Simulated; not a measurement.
Nudged elastic band, with input and output: Be2Zn5O8 (charge −2) (part 2 of 2)

Continued. System: Be2Zn5O8 (defect cell, 15 atoms in the cell, total charge −2). Method: DFT PBE, scalar-relativistic, plane waves, PAW, no spin polarisation; cutoff 420 eV, 4×4×4 k-mesh, Gaussian smearing of 0.05 eV. The structure derives from a Materials Project entry. It belongs to a series of runs on one base structure; here: band between the two ends.

Geometry of the input (Å; fractional positions):
```
-2.2139  -2.2139  4.3671
-2.2139  -2.2139  -4.3671
4.4278  -4.4278  0.0000
Be 0.5094  0.5079  0.4988
Be -0.0079  -0.0094  0.0012
Zn 0.9887  -0.0062  0.5235
Zn 0.5062  0.5113  -0.0235
Zn -0.0031  0.5031  0.2500
Zn 0.5050  -0.0050  0.2500
Zn -0.0055  0.5055  0.7500
O  0.6124  0.8218  0.4864
O  0.1091  0.3337  0.0013
O  0.1663  0.3909  0.4987
O  0.6782  0.8876  0.0136
O  0.1158  0.8911  0.2294
O  0.6156  0.3992  0.7076
O  0.1008  0.8844  0.7924
O  0.6089  0.3842  0.2706
```

**The program's output, continued**
```
NEB iter   5: max|band force component| = 2.397e0 eV/Å  barrier→ = 0.7145 eV  barrier← = 0.8689 eV  Δτ_max = 0.0630 Å  (8 SCF iters)
NEB image 1
SCF 8 converged in 9 iterations: F = -21310.793154 eV  dr2 = 3.28e-8
NEB iter   6: max|band force component| = 8.028e-1 eV/Å  barrier→ = 0.5806 eV  barrier← = 0.7349 eV  Δτ_max = 0.0332 Å  (9 SCF iters)
NEB image 1
SCF 9 converged in 8 iterations: F = -21310.822212 eV  dr2 = 4.38e-8
NEB iter   7: max|band force component| = 3.670e-1 eV/Å  barrier→ = 0.5515 eV  barrier← = 0.7059 eV  CI = image 1  Δτ_max = 0.0615 Å  (8 SCF iters)
NEB image 1
SCF 10 converged in 9 iterations: F = -21310.824241 eV  dr2 = 3.51e-8
NEB iter   8: max|band force component| = 2.718e-1 eV/Å  barrier→ = 0.5495 eV  barrier← = 0.7039 eV  CI = image 1  Δτ_max = 0.0862 Å  (9 SCF iters)
NEB image 1
SCF 11 converged in 9 iterations: F = -21310.773655 eV  dr2 = 3.59e-8
NEB iter   9: max|band force component| = 4.577e-1 eV/Å  barrier→ = 0.6001 eV  barrier← = 0.7544 eV  CI = image 1  Δτ_max = 0.0430 Å  (9 SCF iters)
NEB image 1
SCF 12 converged in 8 iterations: F = -21310.767727 eV  dr2 = 3.26e-8
NEB iter  10: max|band force component| = 5.051e-1 eV/Å  barrier→ = 0.6060 eV  barrier← = 0.7604 eV  CI = image 1  Δτ_max = 0.0861 Å  (8 SCF iters)
NEB image 1
SCF 13 converged in 9 iterations: F = -21310.755705 eV  dr2 = 2.44e-8
NEB iter  11: max|band force component| = 4.823e-1 eV/Å  barrier→ = 0.6180 eV  barrier← = 0.7724 eV  CI = image 1  Δτ_max = 0.0515 Å  (9 SCF iters)
NEB image 1
SCF 14 converged in 8 iterations: F = -21310.761307 eV  dr2 = 6.27e-8
NEB iter  12: max|band force component| = 2.707e-1 eV/Å  barrier→ = 0.6124 eV  barrier← = 0.7668 eV  CI = image 1  Δτ_max = 0.1196 Å  (8 SCF iters)
NEB image 1
SCF 15 converged in 9 iterations: F = -21310.719335 eV  dr2 = 5.41e-8
NEB iter  13: max|band force component| = 3.644e-1 eV/Å  barrier→ = 0.6544 eV  barrier← = 0.8088 eV  CI = image 1  Δτ_max = 0.0473 Å  (9 SCF iters)
NEB image 1
SCF 16 converged in 8 iterations: F = -21310.700980 eV  dr2 = 4.23e-8
NEB iter  14: max|band force component| = 3.005e-1 eV/Å  barrier→ = 0.6728 eV  barrier← = 0.8271 eV  CI = image 1  Δτ_max = 0.1707 Å  (8 SCF iters)
NEB image 1
SCF 17 converged in 10 iterations: F = -21310.632438 eV  dr2 = 6.18e-8
NEB iter  15: max|band force component| = 4.225e-1 eV/Å  barrier→ = 0.7413 eV  barrier← = 0.8957 eV  CI = image 1  Δτ_max = 0.1703 Å  (10 SCF iters)
NEB image 1
SCF 18 converged in 9 iterations: F = -21310.581099 eV  dr2 = 4.65e-8
NEB iter  16: max|band force component| = 5.357e-1 eV/Å  barrier→ = 0.7926 eV  barrier← = 0.9470 eV  CI = image 1  Δτ_max = 0.1135 Å  (9 SCF iters)
NEB image 1
SCF 19 converged in 9 iterations: F = -21310.653701 eV  dr2 = 5.52e-8
NEB iter  17: max|band force component| = 3.419e-1 eV/Å  barrier→ = 0.7200 eV  barrier← = 0.8744 eV  CI = image 1  Δτ_max = 0.1697 Å  (9 SCF iters)
NEB image 1
SCF 20 converged in 9 iterations: F = -21310.659642 eV  dr2 = 5.15e-8
NEB iter  18: max|band force component| = 1.355e-1 eV/Å  barrier→ = 0.7141 eV  barrier← = 0.8685 eV  CI = image 1  Δτ_max = 0.0401 Å  (9 SCF iters)
NEB image 1
SCF 21 converged in 8 iterations: F = -21310.666311 eV  dr2 = 3.56e-8
NEB iter  19: max|band force component| = 7.787e-2 eV/Å  barrier→ = 0.7074 eV  barrier← = 0.8618 eV  CI = image 1  Δτ_max = 0.0192 Å  (8 SCF iters)
NEB image 1
SCF 22 converged in 7 iterations: F = -21310.668156 eV  dr2 = 5.86e-8
NEB iter  20: max|band force component| = 5.346e-2 eV/Å  barrier→ = 0.7056 eV  barrier← = 0.8599 eV  CI = image 1  Δτ_max = 0.0135 Å  (7 SCF iters)
NEB image 1
iter 1 solved again at ethr=9.20e-7 eV; its pass at ethr=3.10e-3 eV (dr2=1.05e-3 eV) is discarded
SCF iter   1: F=—  HF=-21310.668910 eV  |F-HF|=—  |Δ(HF+E_count)|=         —  Δρ=1.42e-3  dr2=1.07e-3  ethr=9.20e-7  ⟨swp⟩=2.0  Hψ=9556  notcnv=0
preconditioner: auto → Resta (q_TF=auto, 2.549 Å⁻¹)  ε∞=6.0  [insulator: Δε(μ)=1.204 eV  Ē_g=13.556 eV  σ=0.050 eV  W_gap=1.00  n_scr=48 (ndim 8)  ℏωp=30.3 eV  f_vac=0.028  D(μ)=0.00/eV (n_scr^D=0)  ε∞_Penn≈6.0]
SCF iter   2: F=—  HF=-21310.668774 eV  |F-HF|=—  |Δ(HF+E_count)|=   1.36e-4  Δρ=7.07e-4  dr2=2.54e-4  ethr=9.20e-7  ⟨swp⟩=2.8  Hψ=4311  notcnv=0
SCF iter   3: F=—  HF=-21310.668786 eV  |F-HF|=—  |Δ(HF+E_count)|=   1.12e-5  Δρ=2.35e-4  dr2=6.19e-5  ethr=2.23e-7  ⟨swp⟩=2.0  Hψ=4464  notcnv=0
SCF iter   4: F=—  HF=-21310.668707 eV  |F-HF|=—  |Δ(HF+E_count)|=   7.90e-5  Δρ=5.54e-5  dr2=5.68e-6  ethr=5.43e-8  ⟨swp⟩=2.0  Hψ=4462  notcnv=0
SCF iter   5: F=—  HF=-21310.668708 eV  |F-HF|=—  |Δ(HF+E_count)|=   1.33e-6  Δρ=4.08e-5  dr2=1.99e-6  ethr=4.98e-9  ⟨swp⟩=2.0  Hψ=4398  notcnv=0
SCF iter   6: F=—  HF=-21310.668707 eV  |F-HF|=—  |Δ(HF+E_count)|=   7.17e-7  Δρ=9.05e-6  dr2=1.32e-7  ethr=1.75e-9  ⟨swp⟩=2.0  Hψ=4359  notcnv=0
SCF iter   7: F=-21310.668707 eV  HF=-21310.668707 eV  |F-HF|=2.86e-8  |Δ(HF+E_count)|=   6.73e-8  Δρ=6.06e-6  dr2=5.31e-8  ethr=8.77e-11  ⟨swp⟩=4.0  Hψ=8629  notcnv=0
SCF 23 converged in 7 iterations: F = -21310.668707 eV  dr2 = 5.31e-8
NEB image 1
NSCF: frozen V_eff on 36 k-points
the band table was solved once a step of the walk had ended and its energy, with any forces and stress, was formed, with the checks that follow a solve (10229 applications of the Hamiltonian). They found nothing against the state; the energy, forces and stress were not computed again (output.eigenvalues in the input reference)
NEB iter  21: max|band force component| = 3.530e-2 eV/Å  barrier→ = 0.7050 eV  barrier← = 0.8594 eV  CI = image 1  Δτ_max = 0.0000 Å  (7 SCF iters)
```

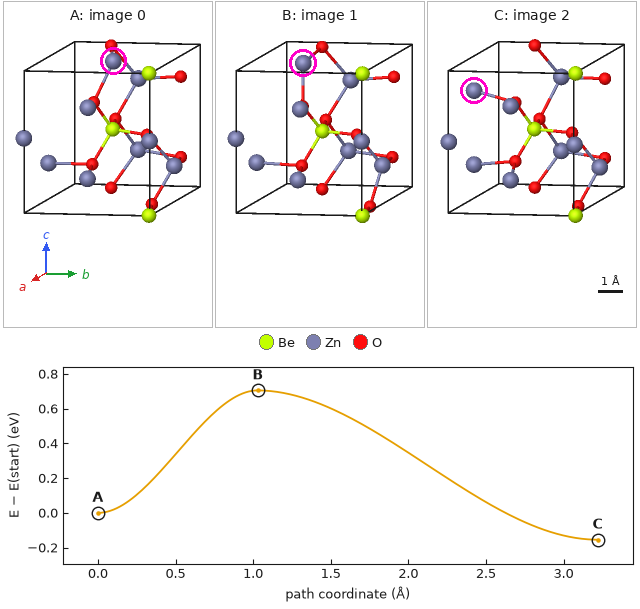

Images of the last band (counted from 0; ball-and-stick, simulation cell, seen slightly off an axis), with the moving atom and its periodic copies ringed, above the energy along the path; the line is a cubic interpolation that uses the forces. The highest image is number 1, 0.705 eV above the start and 0.859 eV above the end (the climbing image); the end lies 0.154 eV below the start. The path is 3.22 Å long, and Zn4 moves most (3.03 Å). The band converged in 21 iterations.

```
SCF converged after 7 iterations
Free energy (F): -21310.668707 eV
Harris-Foulkes:  -21310.668707 eV  (|F-HF|=2.86e-8)
Internal energy: -21310.668707 eV  (E = F + TS)
E sigma→0 (E₀):  -21310.668707 eV
Fermi energy:    6.778200 eV
--- Per-component energies (eV) ---
  E_band       = 3.911310
  E_kinetic    = 2118.426777
  E_local      = -11983.077240  (includes V_loc(G=0)·N_el)
  E_nonlocal   = 3495.884121
  E_hartree    = 4875.772644
  E_xc         = -1327.310863
  E_vxc        = -1069.987177  (∫ρ·V_xc dr)
  E_paw        = -10545.954937  (= ΣΔE_a)
  E_vpaw       = -2308.902351  (= ΣTr[D̂ρ^β])
  E_aug_tail   = 0.018001  (compensation charges beyond the density's cutoff)
  E_ewald      = -7944.427210
  E_smearing   = -0.000000  (= −TS)
  E_closure    = -0.000000  (closes the sum)
  E_deformation_potential = -26.232524  (in the stress; not in F)
  Σ components = -21310.668707   (vs F -21310.668707, Δ=0.00e0)
--- Forces (eV/Å), atoms counted from 1 ---
  atom   1  Be     0.02323370    -0.00459310    -0.01570011
  atom   2  Be     0.00159736    -0.00157671     0.01273647
  atom   3  Zn     0.00852577     0.00035424    -0.01632784
  atom   4  Zn    -0.03327986     0.01516484     0.00192932
  atom   5  Zn     0.01503444    -0.01349618    -0.00732162
  atom   6  Zn     0.01699865     0.00797504     0.03451428
  atom   7  Zn     0.00804586     0.01220447    -0.01564508
  atom   8  O     -0.03340936     0.01252013    -0.01234672
  atom   9  O     -0.01231287    -0.00095123     0.00622220
  atom  10  O     -0.01668538    -0.00118016    -0.00412236
  atom  11  O      0.02261408    -0.00299281    -0.01476632
  atom  12  O      0.00133738     0.00856173     0.01434888
  atom  13  O     -0.00000138    -0.00824300     0.00157538
  atom  14  O      0.00681102    -0.00332099     0.00955943
  atom  15  O     -0.00842896    -0.02038939     0.00529167
  max |Σ_I F_I| component: 8.04e-5 eV/Å
--- Band table (eV; the first three rows and the last of 36) ---
  k-point 0: bands = ["-12.4556", "-11.8427", "-11.6212", "-11.5159", "-11.1591", "-10.9276", "-10.8181", "-9.9424", "-0.8186", "-0.5400", "-0.4104", "-0.2774", "-0.2077", "-0.1232", "-0.0802", "0.0000", "0.0976", "0.1195", "0.2120", "0.2440", "0.2546", "0.3087", "0.3702", "0.5205", "0.5321", "0.5955", "0.6388", "0.6785", "0.7420", "0.7809", "0.8590", "0.8967", "0.9968", "1.0820", "1.1252", "1.4635", "1.7320", "2.0731", "2.2044", "2.4507", "2.6120", "2.9378", "3.0220", "3.3125", "3.5362", "3.8649", "4.0092", "4.1256", "4.6231", "4.6785", "4.8171", "4.9100", "5.1549", "5.3286", "5.6602", "5.9212", "6.1744", "7.3820", "10.5119", "11.3066", "11.9842", "12.5326", "12.8441", "13.0912", "13.6796", "14.0447", "14.3764", "15.0030", "16.1379", "16.1429", "16.9426", "17.1394"]
  k-point 1: bands = ["-12.3896", "-11.9488", "-11.5941", "-11.4984", "-11.1590", "-10.9472", "-10.8170", "-9.9425", "-0.6865", "-0.5259", "-0.4317", "-0.2694", "-0.2152", "-0.1109", "-0.0427", "0.0538", "0.1019", "0.1166", "0.1838", "0.2100", "0.2803", "0.3451", "0.3835", "0.4882", "0.5221", "0.6264", "0.6623", "0.7130", "0.7313", "0.8032", "0.8824", "0.9368", "0.9597", "1.0948", "1.1616", "1.4192", "1.5785", "1.7972", "2.2716", "2.3940", "2.7267", "2.8448", "3.2144", "3.4360", "3.6176", "3.7918", "3.9741", "4.0328", "4.5204", "4.6714", "4.7064", "4.8217", "5.0026", "5.3806", "5.6201", "5.8549", "5.9102", "8.0639", "10.3077", "11.5720", "12.1080", "12.4682", "13.0799", "13.2488", "13.6407", "14.0597", "14.4520", "15.0212", "15.7139", "16.1608", "16.5025", "16.9243"]
  k-point 2: bands = ["-12.2730", "-12.0976", "-11.5706", "-11.4819", "-11.1608", "-10.9699", "-10.8144", "-9.9426", "-0.5737", "-0.4870", "-0.3663", "-0.2810", "-0.1705", "-0.1390", "-0.0335", "0.0257", "0.0756", "0.1320", "0.2162", "0.2333", "0.2678", "0.2955", "0.3539", "0.4627", "0.5142", "0.6204", "0.7011", "0.7642", "0.7805", "0.8098", "0.9008", "0.9693", "1.0022", "1.1021", "1.2302", "1.3199", "1.4616", "1.8169", "1.9877", "2.3679", "2.8033", "2.9918", "3.2543", "3.4704", "3.6013", "3.7356", "3.8270", "4.1703", "4.3390", "4.4574", "4.6539", "4.8313", "5.1450", "5.4050", "5.5815", "5.6313", "5.7908", "9.0752", "9.4728", "12.1112", "12.2113", "12.7436", "12.9982", "13.3653", "13.7243", "13.8618", "14.4952", "14.9231", "15.4892", "16.1687", "16.6407", "16.6953"]
  k-point 35: bands = ["-12.0095", "-11.9629", "-11.7640", "-11.5287", "-11.2433", "-10.9970", "-10.8834", "-9.9863", "-0.6754", "-0.6086", "-0.4558", "-0.4217", "-0.3722", "-0.2598", "-0.2381", "-0.1480", "0.0523", "0.0794", "0.1766", "0.2293", "0.2551", "0.3354", "0.3623", "0.4075", "0.4962", "0.5156", "0.5912", "0.6896", "0.7561", "0.7842", "0.8901", "0.9869", "1.0415", "1.4198", "1.5138", "1.8354", "1.9461", "1.9824", "2.5667", "2.7126", "2.9935", "3.1650", "3.2714", "3.3787", "3.4193", "3.6321", "3.8198", "4.2277", "4.3317", "4.4920", "4.5460", "4.7177", "4.9756", "5.0862", "5.3543", "5.7264", "5.8402", "10.4795", "10.9213", "11.1550", "11.2012", "11.6524", "12.1421", "12.6588", "12.8685", "14.3124", "14.6310", "15.3725", "15.7499", "15.9656", "16.9982", "17.2623"]
this run last wrote the band of iteration 21 to [file]
--- NEB band (3 images, 21 band iterations, 216 SCF iterations) ---
  forward barrier  = 0.705023 eV
  backward barrier = 0.859392 eV
  lagrangian_above_aufbau_ev (what the smearing adds, to first order; not taken off the barriers): saddle image -0.000000 eV, end points -0.000000 and -0.000000 eV
  climbing image's point = of an order that was not read
  energies are F+E_penalty+E_count in eV, relative to image 0
  image     s (Å)  Δ vs image 0  max|band force component| (eV/Å)
      0    0.0000      0.000000                                 —
  *   1    1.0313      0.705023                          3.530e-2
      2    3.2189     -0.154369                                 —
  climbing-image geometry (image 1):
  cell:  # Å, volume = 171.2383 Å³
    - [-2.2138986673, -2.2138986673, 4.3671220597]
    - [-2.2138986673, -2.2138986673, -4.3671220597]
    - [4.4277973346, -4.4277973346, 0.0]
  atoms:
    - { symbol: Be, position: [0.5146457429948887, 0.49118557951759545, 0.4866431681795731] }
    - { symbol: Be, position: [-0.02964598487327006, -0.0064544644571560075, -0.005603054401502393] }
    - { symbol: Zn, position: [0.9769779689063185, -0.010629051515346821, 0.5185407528332124] }
    - { symbol: Zn, position: [0.4919386910257658, 0.32993469794653907, -0.043805516210136924] }
    - { symbol: Zn, position: [0.0006732658374333511, 0.49138067130807084, 0.2422229762578368] }
    - { symbol: Zn, position: [0.4888602918889152, -0.04216047584348939, 0.24957958214295942] }
    - { symbol: Zn, position: [0.029147067602299265, 0.5212070889022064, 0.7461832092365722] }
    - { symbol: O, position: [0.6055767604762279, 0.8029409976835069, 0.4851345670073659] }
    - { symbol: O, position: [0.12363620883163279, 0.3313507775209082, -0.005454146885060782] }
    - { symbol: O, position: [0.17424619419396242, 0.38140138855808087, 0.49318928986481136] }
    - { symbol: O, position: [0.6685164904165702, 0.9322547089512588, -0.004025845405622563] }
    - { symbol: O, position: [0.09912259019440067, 0.880435326869673, 0.22625926998541426] }
    - { symbol: O, position: [0.6454476322769575, 0.3866304317983372, 0.6850391742645159] }
    - { symbol: O, position: [0.09970811527042928, 0.8935464825471033, 0.7902656034121787] }
    - { symbol: O, position: [0.6111489650574694, 0.36697584011271267, 0.26083096971788344] }
```

**The last band as extended XYZ (Å, eV, eV/Å)**
```
15
Lattice="-2.2139 -2.2139 4.3671 -2.2139 -2.2139 -4.3671 4.4278 -4.4278 0.0000" Properties=species:S:1:pos:R:3:forces:R:3 image=0 energy=-21311.37373
Be   -0.0433   -4.4609    0.0066    0.0001  -0.0003   0.0042
Be    0.0433    0.0331    0.0066   -0.0001   0.0003   0.0042
Zn    0.1427   -4.4929    4.3451   -0.0010   0.0009   0.0016
Zn   -2.3566   -2.1488   -0.0220    0.0010  -0.0009   0.0016
Zn    0.0000   -2.2139   -2.2106    0.0000   0.0000  -0.0048
Zn    0.0000   -2.2139    2.2275    0.0000   0.0000  -0.0022
Zn    2.2139   -4.4278   -2.2318    0.0000   0.0000   0.0016
O    -1.0217   -5.3286   -0.9143    0.0016   0.0014  -0.0030
O    -0.9746   -0.9858   -0.9807    0.0025  -0.0003   0.0002
O     0.9746   -3.4420   -0.9807   -0.0025   0.0003   0.0002
O    -3.4061   -3.5270   -0.9143   -0.0016  -0.0014  -0.0030
O    -1.2133   -3.2452   -3.3861   -0.0024   0.0017  -0.0007
O     0.8865   -5.3796    0.9451   -0.0032   0.0017   0.0004
O     1.3274   -5.6899   -3.4220    0.0032  -0.0017   0.0004
O    -1.0006   -3.3965    0.9810    0.0023  -0.0017  -0.0007
15
Lattice="-2.2139 -2.2139 4.3671 -2.2139 -2.2139 -4.3671 4.4278 -4.4278 0.0000" Properties=species:S:1:pos:R:3:forces:R:3 image=1 energy=-21310.66871
Be   -0.0721   -4.3816    0.1025    0.0232  -0.0046  -0.0157
Be    0.0551    0.1047   -0.1013    0.0016  -0.0016   0.0127
Zn    0.1566   -4.4354    4.3130    0.0085   0.0004  -0.0163
Zn   -2.0135   -1.6256    0.7075   -0.0333   0.0152   0.0019
Zn   -0.0168   -2.1619   -2.1430    0.0150  -0.0135  -0.0073
Zn    0.1161   -2.0940    2.3190    0.0170   0.0080   0.0345
Zn    2.0855   -4.5224   -2.1489    0.0080   0.0122  -0.0156
O    -0.9702   -5.2664   -0.8619   -0.0334   0.0125  -0.0123
O    -1.0314   -0.9831   -0.9071   -0.0123  -0.0010   0.0062
O     0.9536   -3.4139   -0.9047   -0.0167  -0.0012  -0.0041
O    -3.5618   -3.5261   -1.1518    0.0226  -0.0030  -0.0148
O    -1.1668   -3.1705   -3.4121    0.0013   0.0086   0.0143
O     0.7483   -5.3181    1.1303    0.0000  -0.0082   0.0016
O     1.3002   -5.6981   -3.4668    0.0068  -0.0033   0.0096
O    -1.0106   -3.3204    1.0663   -0.0084  -0.0204   0.0053
15
Lattice="-2.2139 -2.2139 4.3671 -2.2139 -2.2139 -4.3671 4.4278 -4.4278 0.0000" Properties=species:S:1:pos:R:3:forces:R:3 image=2 energy=-21311.52810
Be    0.0000   -4.4278    0.0929    0.0000   0.0000  -0.0069
Be    0.0000    0.0000   -0.0879    0.0000   0.0000   0.0017
Zn    0.0000   -4.4278    4.3313    0.0000   0.0000   0.0020
Zn   -2.1972   -0.0731    2.1763    0.0032   0.0007  -0.0002
Zn   -0.0167   -2.1408   -2.1908   -0.0032  -0.0007  -0.0002
Zn   -0.0731   -2.1972    2.1763    0.0007   0.0032  -0.0002
Zn    2.2870   -4.4445   -2.1908   -0.0007  -0.0032  -0.0002
O    -0.9619   -5.3897   -0.9674    0.0003   0.0003  -0.0059
O    -0.9329   -0.9329   -1.0029    0.0014   0.0014  -0.0038
O     0.9619   -3.4659   -0.9674   -0.0003  -0.0003  -0.0059
O    -3.4949   -3.4949   -1.0029   -0.0014  -0.0014  -0.0038
O    -1.2371   -3.1907   -3.4029   -0.0015   0.0015   0.0078
O     0.9165   -5.3443    1.0360    0.0006  -0.0006   0.0039
O     1.2371   -5.6649   -3.4029    0.0015  -0.0015   0.0078
O    -0.9165   -3.5113    1.0360   -0.0006   0.0006   0.0039
```

Timing: the PBE path search behind this (15 atoms in its input) took 5.8 min on 4 threads of Arm Neoverse V1, with a peak memory of 0.98 GiB. Command: `dft run input.yaml --threads 4 --pin off --max-ram 9216MiB --backend cpu --events-out ev --progress --plain --runs-dir out`. The host was shared, and the program was a development build.
